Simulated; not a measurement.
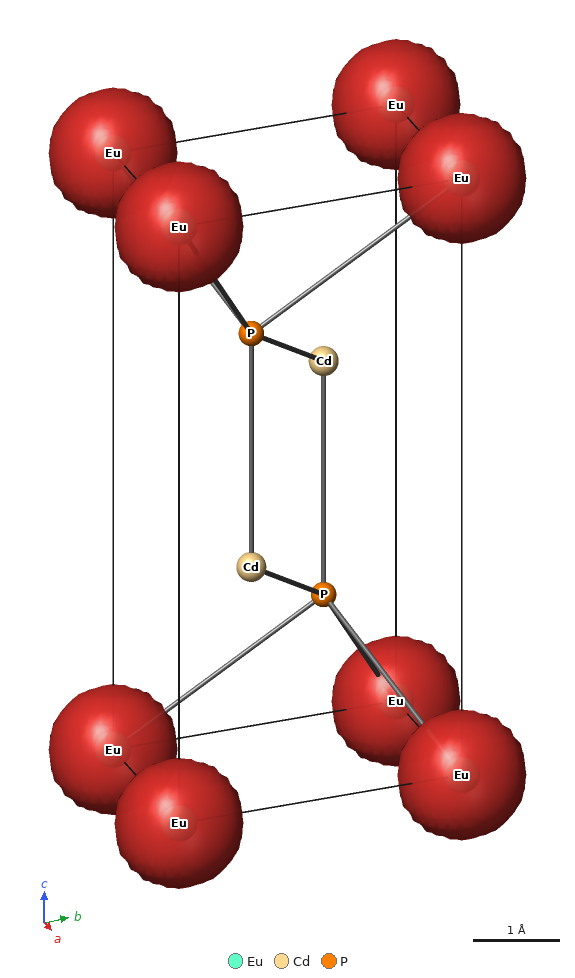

*EuCd2P2. Isosurfaces of the spin density (up minus down) at +0.6 (red) and −0.6 e/Å³ (blue), seen slightly off an axis. Sticks mark near contacts.*

Space group P-3m1; a cell that goes back to a database of computed crystals (as listed there, or changed since), not necessarily the ambient phase; no Hubbard U on the f states and no spin–orbit coupling; spin-polarised.

The calculation used an electronic-structure code, Kohn-Sham DFT of a periodic cell, PBE, built-in PAW.

In a PAW calculation such maps are meaningful between the atoms, not at the nuclei.

```cif
data_structure
_symmetry_space_group_name_H-M 'P 1'
_symmetry_Int_Tables_number 1
_cell_length_a 4.3397
_cell_length_b 4.3397
_cell_length_c 7.1326
_cell_angle_alpha 90.000
_cell_angle_beta 90.000
_cell_angle_gamma 120.000
_cell_volume 116.33
loop_
_atom_site_label
_atom_site_type_symbol
_atom_site_fract_x
_atom_site_fract_y
_atom_site_fract_z
_atom_site_occupancy
Eu1 Eu 0.00000 0.00000 0.00000 1
Cd1 Cd 0.33333 0.66667 0.63841 1
Cd2 Cd 0.66667 0.33333 0.36159 1
P1 P 0.33333 0.66667 0.24703 1
P2 P 0.66667 0.33333 0.75297 1
```

Where is the spin, and how is it ordered?

The largest spin moments sit on Eu: +6.8 μB in one cell of 5 atoms: parallel main moments, as the calculation's own cell holds one site of this kind. The cell of the calculation (5 atoms) carries 7.0 μB of net spin moment. Only one sign reaches the isovalue.

Timing: the PBE band structure behind this (5 atoms in its input) took 20 s on 2 threads of Intel Xeon Platinum 8488C (Sapphire Rapids), with a peak memory of 0.89 GiB. The command was `dft run input.yaml --threads 2 --pin off --max-ram 5632MiB --backend cpu --events-out ev --progress --plain --runs-dir out`. The host was shared, so the time is rough. The program was a development build.
